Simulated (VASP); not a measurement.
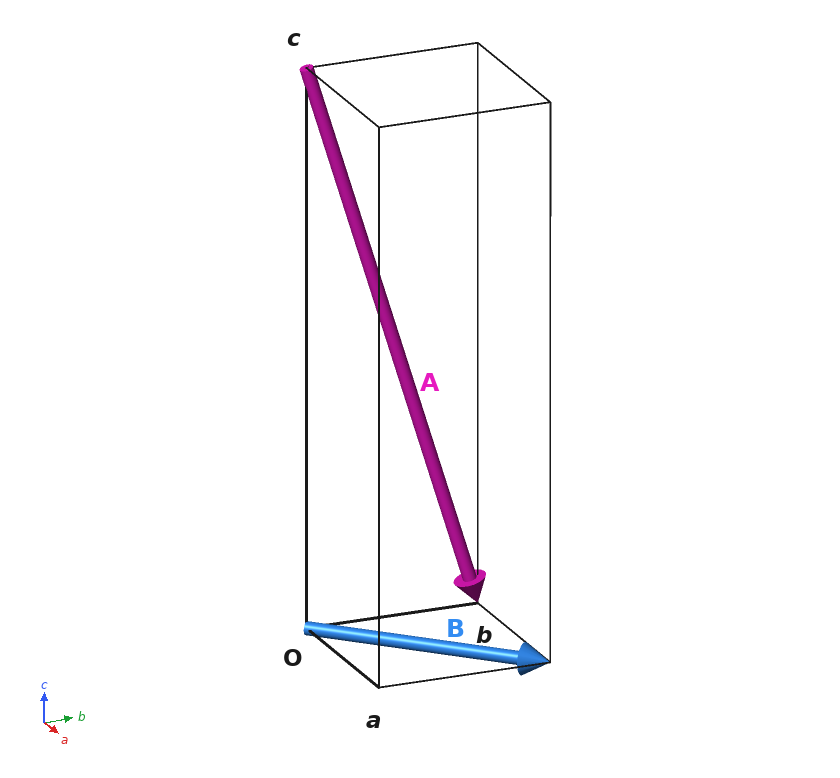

Each arrow starts at a corner of the unit cell and ends on its surface; where a tip isn't a corner, dashed lines run from it parallel to the axes. Crystal: Cs₂CdCl₄, an entry of the Crystallography Open Database, as set up for an electronic-structure calculation. Symmetry computed with spglib at a tolerance of 0.002 Å; standard conventional cell.

a = 5.260 Å, b = 5.260 Å, c = 16.880 Å, α = 90.00°, β = 90.00°, γ = 90.00°.

Q: Give [uvw] of each arrow.

A: Arrow A runs from (0, 0, 1) to (0, 1, 0), so [0 1 −1]; Arrow B runs from (0, 0, 0) to (1, 1, 0), so [1 1 0].

Q: How long is the vector ua + vb + wc in each case, and what angles do the directions make?

A: A 17.681 Å; B 7.439 Å. A–B: 77.9°.

Q: In I4/mmm (No. 139), how many directions are equivalent to A (Laue class 4/mmm, both senses counted)?

A: 8.

Timing: the PBE single point behind this (7 atoms in its input) took 23 min of wall time on one MPI rank of Intel Xeon Platinum 8259CL (Skylake/Cascade Lake). The command was `mpirun -np 1 vasp_std > vasp.out`. The host was shared, so the time is rough.
